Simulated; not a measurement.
Single-point calculation of NiSi (part 1 of 2)

The run: single-point calculation of NiSi (8 atoms in the cell). Method and program: DFT r2SCAN, scalar-relativistic, plane waves, PAW, spin-polarised.

The structure derives from an entry of the Crystallography Open Database. It belongs to a series of runs on one base structure; here: structure reported for this formula (Pnma, No. 62). Figures and captions count atoms from 1; the log counts them from 0 in places.

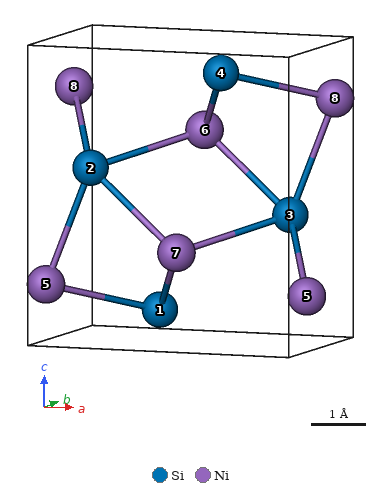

Figure 1. The structure as given in the input (ball-and-stick view of the cell of the calculation, seen slightly off an axis; atoms are numbered from 1 in the order of the input).

Summary:

```json
{"quantity": "outcome", "value": "converged"}
{"quantity": "space group (tolerance 0.01 Å)", "value": "Pnma (62)"}
{"quantity": "electrons treated", "value": "88"}
{"quantity": "free energy", "value": "−25941.2599 eV"}
{"quantity": "Fermi energy", "value": "14.578 eV"}
{"quantity": "gap on the k-point mesh", "value": "none (metallic)"}
{"quantity": "net moment of the cell", "value": "0.00 μB"}
{"quantity": "integrated absolute moment", "value": "0.00 μB"}
{"quantity": "pressure", "value": "−3.23 GPa"}
{"quantity": "largest force (length of the vector)", "value": "0.120 eV/Å"}
{"quantity": "hardware", "value": "1 thread of Intel Xeon @ 2.50GHz (Skylake/Cascade Lake), 32 GiB of memory available, shared host"}
{"quantity": "wall time", "value": "1.7 min"}
{"quantity": "peak memory", "value": "0.84 GiB"}
```

Notes:

The electronic state found may not be the lowest one. The program warns: starting moments were lost or changed; no lower state was ruled out.

Input file:
```yaml
crystal:
  lattice:
    - [5.1731, 0.0, 0.0]
    - [0.0, 3.3381, 0.0]
    - [0.0, 0.0, 5.6049]
  atoms:
    - { symbol: Si, position: [0.32128, 0.75, 0.0825] }
    - { symbol: Si, position: [0.17872, 0.25, 0.5825] }
    - { symbol: Si, position: [0.82128, 0.75, 0.4175] }
    - { symbol: Si, position: [0.67872, 0.25, 0.9175] }
    - { symbol: Ni, position: [0.00779, 0.25, 0.18752], spin: 2.0 }
    - { symbol: Ni, position: [0.49221, 0.75, 0.68752], spin: 2.0 }
    - { symbol: Ni, position: [0.50779, 0.25, 0.31248], spin: 2.0 }
    - { symbol: Ni, position: [0.99221, 0.75, 0.81248], spin: 2.0 }
basis:
  ecutwfc: 500
kpoints:
  mp_grid: { grid: [4, 6, 4] }
hamiltonian:
  xc: r2scan
scf:
  occupations: { method: gaussian, width: 0.1 }
  lower_state_search: "off"
output:
  forces: true
  stress: true
  eigenvalues: true
  populations: true
magnetization:
  spin_polarized: true
```

Launched with:
```bash
dft run input.yaml --threads 1 --pin off --max-ram 3072MiB --backend cpu --events-out ev --progress --plain --runs-dir out
```

The program's output:
```
Engine: dft, x86_64-unknown-linux-gnu
Pseudopotentials: kind: paw
Pseudopotential: Si, paw, valence charge 4, recommended cutoff 500 eV (meta_gga), Si.paw
Pseudopotential: Ni, paw, valence charge 18, recommended cutoff 500 eV (meta_gga), Ni.paw
Functional definition: r2SCAN
  parameter k0 = 0.174
  parameter k1 = 0.065
  parameter a1 = 4.9479
  exchange = r2scan_x(k0 = k0, k1 = k1, a1 = a1)
  correlation = r2scan_c
Crystal: 8 atoms, lattice volume = 96.787 Å³
Basis set: ecut = 500 eV, 2451 PW (Γ), exchange–correlation on 160×100×180 points (64 copies of the dense FFT grid, shifted against one another)
Bands: 58, of which v1, the nominal top of the filled ones, is band 44 counted from 1 (43 counted from 0)
Symmetry: 8 space group operations
Space group: Pnma (ITA 62), of the structure as read, at distance tolerance 4.6e-5 Å
Magnetic group: BNS 62.441 (UNI 539), of the structure as read, at distance tolerance 4.6e-5 Å
k-points: 36 of 96
Non-local potential: Si, projectors of the file, l = 0: 2, l = 1: 2, l = 2: 2
Non-local potential: Ni, projectors of the file, l = 0: 3, l = 1: 2, l = 2: 3, l = 3: 1
PAW form: soft (Blöchl's): semilocal exchange-correlation on the pseudo side does not see the compensation charge
PAW frozen core: Si, regenerated for the run's functional (the file was generated under x = pbe(κ = 0.804, μ = 0.2195149727645171), c = pbe(β = 0.06672455060314922))
PAW frozen core: Ni, regenerated for the run's functional (the file was generated under x = pbe(κ = 0.804, μ = 0.2195149727645171), c = pbe(β = 0.06672455060314922))
PAW one-centre angular grid: Si, 302 points (default); XC on 160 Gauss nodes
PAW one-centre angular grid: Ni, 590 points (default); XC on 160 Gauss nodes
Initial density: superposition of atomic densities (chi_scale 0.1, normalization cell)
Starting moments: Σ|m| = 8 μB on 4 of 8 sites
Initial wavefunctions: pseudopotential atomic-orbital guess
Functional: x = r2scan, c = r2scan; τ floored in thin density (d = 2e-4 eV/Å³)
SCF iter   1: F=-25933.758321 eV  HF=-25938.862180 eV  |F-HF|=5.10e0  |Δ(HF+E_count)|=         —  Δρ=1.88e-1 (↑9.09e-2 ↓1.88e-1)  dr2=1.08e1  dr2_τ=1.97e-1  dr2_m=1.67e1  M=1.097 μB ∫|m|=2.665 μB  β_m=0.30  ethr=3.10e-3  ⟨swp⟩=6.7  Hψ=16667  notcnv=0  defer=27
preconditioner: auto → Kerker (q_TF=auto, 2.685 Å⁻¹)  [metal: Δε(μ)=0.031 eV  Ē_g=9.749 eV  σ=0.100 eV  W_gap=0.18  n_scr=38 (ndim 8)  ℏωp=28.2 eV  f_vac=0.000  D(μ)=2.07/eV (n_scr^D=10)]
spin=Collinear: Kerker preconditioning applied to the charge; magnetization (m = ρ↑ − ρ↓) channel mixes plain (no charge-response kernel on spin).
SCF iter   2: F=-25940.092847 eV  HF=-25938.171101 eV  |F-HF|=1.92e0  |Δ(HF+E_count)|=   6.91e-1  Δρ=1.31e-1 (↑1.31e-1 ↓1.22e-1)  dr2=1.23e0  dr2_τ=4.97e-2  dr2_m=1.39e1  M=1.522 μB ∫|m|=3.266 μB  β_m=0.37  ethr=3.10e-3  ⟨swp⟩=3.0  Hψ=7654  notcnv=0  defer=515
Mixer restart at iter 2: flushing history
spin-set hold released at iteration 2 (the charge has settled, or the pull on large starting moments outlasts its swing): the magnetisation degrees of freedom join the quasi-Newton model from the next iteration; the mixer history was flushed
SCF iter   3: F=-25940.124361 eV  HF=-25939.374060 eV  |F-HF|=7.50e-1  |Δ(HF+E_count)|=    1.20e0  Δρ=1.01e-1 (↑8.30e-2 ↓1.01e-1)  dr2=1.45e0  dr2_τ=3.00e-2  dr2_m=7.32e0  M=1.170 μB ∫|m|=2.737 μB  β_m=0.47  ethr=1.40e-3  ⟨swp⟩=2.4  Hψ=6115  notcnv=0  defer=515  κ⁻¹=1.0e0(r=1)
SCF iter   4: F=-25940.904913 eV  HF=-25940.361297 eV  |F-HF|=5.44e-1  |Δ(HF+E_count)|=   9.87e-1  Δρ=3.44e-2 (↑3.44e-2 ↓1.71e-2)  dr2=3.57e-1  dr2_τ=4.14e-3  dr2_m=5.10e-1  M=0.511 μB ∫|m|=1.777 μB  β_m=0.30  ethr=1.40e-3  ⟨swp⟩=2.5  Hψ=5786  notcnv=0  defer=519  κ⁻¹=1.8e-1(r=2)
SCF iter   5: F=-25941.136768 eV  HF=-25940.674343 eV  |F-HF|=4.62e-1  |Δ(HF+E_count)|=   3.13e-1  Δρ=8.62e-3 (↑8.62e-3 ↓6.19e-3)  dr2=1.10e-1  dr2_τ=3.79e-4  dr2_m=2.04e-2  M=0.279 μB ∫|m|=1.192 μB  β_m=0.30  ethr=4.06e-4  ⟨swp⟩=2.9  Hψ=7168  notcnv=0  defer=523  κ⁻¹=2.2e-3(r=3)
SCF iter   6: F=-25941.236443 eV  HF=-25941.184146 eV  |F-HF|=5.23e-2  |Δ(HF+E_count)|=   5.10e-1  Δρ=6.01e-3 (↑6.01e-3 ↓3.74e-3)  dr2=1.83e-2  dr2_τ=1.96e-4  dr2_m=1.66e-2  M=0.093 μB ∫|m|=0.564 μB  β_m=0.33  ethr=1.25e-4  ⟨swp⟩=2.1  Hψ=8162  notcnv=0  defer=517  κ⁻¹=7.1e-4(r=4)
SCF iter   7: F=-25941.244804 eV  HF=-25941.244703 eV  |F-HF|=1.00e-4  |Δ(HF+E_count)|=   6.06e-2  Δρ=3.99e-3 (↑3.99e-3 ↓3.07e-3)  dr2=2.43e-2  dr2_τ=8.65e-5  dr2_m=4.63e-3  M=0.011 μB ∫|m|=0.201 μB  β_m=0.30  ethr=2.08e-5  ⟨swp⟩=2.0  Hψ=8044  notcnv=0  defer=519  κ⁻¹=1.1e-4(r=5)
SCF iter   8: F=-25941.256096 eV  HF=-25941.255791 eV  |F-HF|=3.05e-4  |Δ(HF+E_count)|=   1.11e-2  Δρ=2.11e-3 (↑7.97e-4 ↓2.11e-3)  dr2=4.57e-3  dr2_τ=2.01e-5  dr2_m=7.86e-4  M=0.019 μB ∫|m|=0.127 μB  β_m=0.54  ethr=2.08e-5  ⟨swp⟩=2.0  Hψ=7130  notcnv=0  defer=519  κ⁻¹=6.5e-5(r=6)
SCF iter   9: F=-25941.258450 eV  HF=-25941.258890 eV  |F-HF|=4.40e-4  |Δ(HF+E_count)|=   3.10e-3  Δρ=1.34e-3 (↑9.89e-4 ↓1.34e-3)  dr2=3.43e-3  dr2_τ=4.12e-6  dr2_m=6.82e-5  M=0.009 μB ∫|m|=0.041 μB  β_m=0.56  ethr=5.19e-6  ⟨swp⟩=2.0  Hψ=5842  notcnv=0  defer=519  κ⁻¹=9.0e-6(r=7)
SCF iter  10: F=-25941.259449 eV  HF=-25941.259767 eV  |F-HF|=3.18e-4  |Δ(HF+E_count)|=   8.77e-4  Δρ=6.91e-4 (↑5.16e-4 ↓6.91e-4)  dr2=1.07e-3  dr2_τ=9.31e-7  dr2_m=1.01e-5  M=0.005 μB ∫|m|=0.022 μB  β_m=1.20  ethr=3.89e-6  ⟨swp⟩=1.3  Hψ=4401  notcnv=0  defer=519  κ⁻¹=1.4e-6(r=8)
SCF iter  11: F=-25941.259844 eV  HF=-25941.259903 eV  |F-HF|=5.91e-5  |Δ(HF+E_count)|=   1.36e-4  Δρ=2.25e-4 (↑1.72e-4 ↓2.25e-4)  dr2=1.38e-4  dr2_τ=2.28e-7  dr2_m=1.22e-6  M=0.001 μB ∫|m|=0.008 μB  β_m=0.43  ethr=1.22e-6  ⟨swp⟩=1.8  Hψ=5108  notcnv=0  defer=519  κ⁻¹=1.1e-6(r=8)
SCF iter  12: F=-25941.259904 eV  HF=-25941.259851 eV  |F-HF|=5.31e-5  |Δ(HF+E_count)|=   5.24e-5  Δρ=1.77e-4 (↑1.73e-4 ↓1.77e-4)  dr2=5.07e-5  dr2_τ=8.66e-8  dr2_m=7.86e-7  M=-0.001 μB ∫|m|=0.004 μB  β_m=0.30  ethr=1.57e-7  ⟨swp⟩=2.1  Hψ=6907  notcnv=0  defer=519  κ⁻¹=1.6e-6(r=8)
SCF iter  13: F=-25941.259915 eV  HF=-25941.259927 eV  |F-HF|=1.25e-5  |Δ(HF+E_count)|=   7.61e-5  Δρ=1.27e-4 (↑1.10e-4 ↓1.27e-4)  dr2=3.47e-5  dr2_τ=3.30e-8  dr2_m=1.81e-7  M=-0.000 μB ∫|m|=0.002 μB  β_m=0.30  ethr=5.76e-8  ⟨swp⟩=2.0  Hψ=6506  notcnv=0  defer=519  κ⁻¹=6.4e-7(r=8)
SCF iter  14: F=-25941.259928 eV  HF=-25941.259929 eV  |F-HF|=1.17e-6  |Δ(HF+E_count)|=   1.74e-6  Δρ=3.86e-5 (↑2.55e-5 ↓3.86e-5)  dr2=2.61e-6  dr2_τ=1.57e-8  dr2_m=1.07e-7  M=-0.000 μB ∫|m|=0.001 μB  β_m=1.05  ethr=3.95e-8  ⟨swp⟩=1.0  Hψ=3671  notcnv=0  defer=519  κ⁻¹=9.7e-7(r=8)
SCF iter  15: F=-25941.259929 eV  HF=-25941.259929 eV  |F-HF|=1.78e-7  |Δ(HF+E_count)|=   7.82e-8  Δρ=1.29e-5 (↑9.53e-6 ↓1.29e-5)  dr2=3.54e-7  dr2_τ=4.57e-10  dr2_m=6.50e-9  M=-0.000 μB ∫|m|=0.000 μB  β_m=0.50  ethr=2.97e-9  ⟨swp⟩=2.3  Hψ=6126  notcnv=0  defer=519  κ⁻¹=8.6e-7(r=8)
iter 16 did not close the SCF: its close was put off for a magnetic moment that had not settled (scf_convergence_deferred on its scf_iter line)
SCF iter  16: F=-25941.259929 eV  HF=-25941.259929 eV  |F-HF|=5.81e-8  |Δ(HF+E_count)|=   4.82e-8  Δρ=2.68e-6 (↑2.65e-6 ↓2.68e-6)  dr2=1.35e-8  dr2_τ=5.49e-11  dr2_m=7.65e-10  M=-0.000 μB ∫|m|=0.000 μB  β_m=0.48  ethr=1.14e-10  ⟨swp⟩=9.6  Hψ=21423  notcnv=0  κ⁻¹=9.5e-7(r=8)
iter 17 did not close the SCF: its close was put off for a magnetic moment that had not settled (scf_convergence_deferred on its scf_iter line)
SCF iter  17: F=-25941.259929 eV  HF=-25941.259929 eV  |F-HF|=1.36e-8  |Δ(HF+E_count)|=   5.09e-8  Δρ=3.65e-6 (↑3.65e-6 ↓2.16e-6)  dr2=1.90e-8  dr2_τ=2.94e-11  dr2_m=9.43e-10  M=-0.000 μB ∫|m|=0.000 μB  β_m=0.53  ethr=1.54e-11  ⟨swp⟩=2.2  Hψ=14547  notcnv=0  κ⁻¹=1.6e-7(r=8)
iter 18 did not close the SCF: its close was put off for a magnetic moment that had not settled (scf_convergence_deferred on its scf_iter line)
SCF iter  18: F=-25941.259929 eV  HF=-25941.259929 eV  |F-HF|=7.53e-9  |Δ(HF+E_count)|=   1.26e-8  Δρ=1.38e-6 (↑1.38e-6 ↓6.94e-7)  dr2=1.64e-9  dr2_τ=7.14e-12  dr2_m=5.36e-10  M=-0.000 μB ∫|m|=0.000 μB  β_m=1.20  ethr=1.54e-11  ⟨swp⟩=1.9  Hψ=11999  notcnv=0  κ⁻¹=1.8e-7(r=8)
SCF iter  19: F=-25941.259929 eV  HF=-25941.259929 eV  |F-HF|=1.28e-9  |Δ(HF+E_count)|=   7.51e-9  Δρ=1.04e-6 (↑8.91e-7 ↓1.04e-6)  dr2=2.31e-9  dr2_τ=2.37e-12  dr2_m=1.07e-11  M=-0.000 μB ∫|m|=0.000 μB  ethr=1.87e-12  ⟨swp⟩=1.6  Hψ=11416  notcnv=0
WARN: the starting moments were not kept: the SCF closed with an absolute magnetisation of 3.9e-5 μB, where they sum to 8 μB in size (4 sites). That is at most 0.1 of that sum. Measured as dr2_m measures the in/out step, that magnetisation stands 4.1e-10 eV from none, at or under the dr2_threshold of 1.0e-7 eV: it is no larger than a step whose dr2_m would equal this threshold. The system may hold no moment; this SCF shows only that its start led to no more than that. To try another start: raise the starting moments (crystal.atoms[].spin, magnetization.per_species, magnetization.initial_magnetization, or on a non-collinear deck that types none of these the spinor_matrix: blocks that start its atoms; where the total moment is fixed, keep their sum and leave initial_magnetization as it is; typed ones take the place of any that the run laid by itself, positive ones on a crystal's lanthanoids without a Hubbard term where scf.initial_density.shell_occupations: [] is typed) or, if the notice of its spin-set hold's release reads "site moments contracting" or "site moments show no strong build", lengthen the hold (scf.mixing.spin_hold: { on: { confirm: 4 } }). Each may lead to a state that holds a moment. A second SCF, from the converged charge density, with the starting moments and any scf.initial_density.shell_occupations laid on it anew, would have followed, and was not run: the deck does not ask for one (magnetization.retry_lost_moments is false, the default). To let it run, set magnetization.retry_lost_moments: true and run the deck again, where that key's refused combinations let it; where memory then withholds it, that run's warning says so.
SCF 1 converged in 19 iterations: F = -25941.259929 eV  dr2 = 2.31e-9
  greatest PAW one-centre occupation: 1.001 electrons in one spin orbital (limit 2), on the Ni atom at site 6 (counted from 0), in its partial waves of l = 1
```
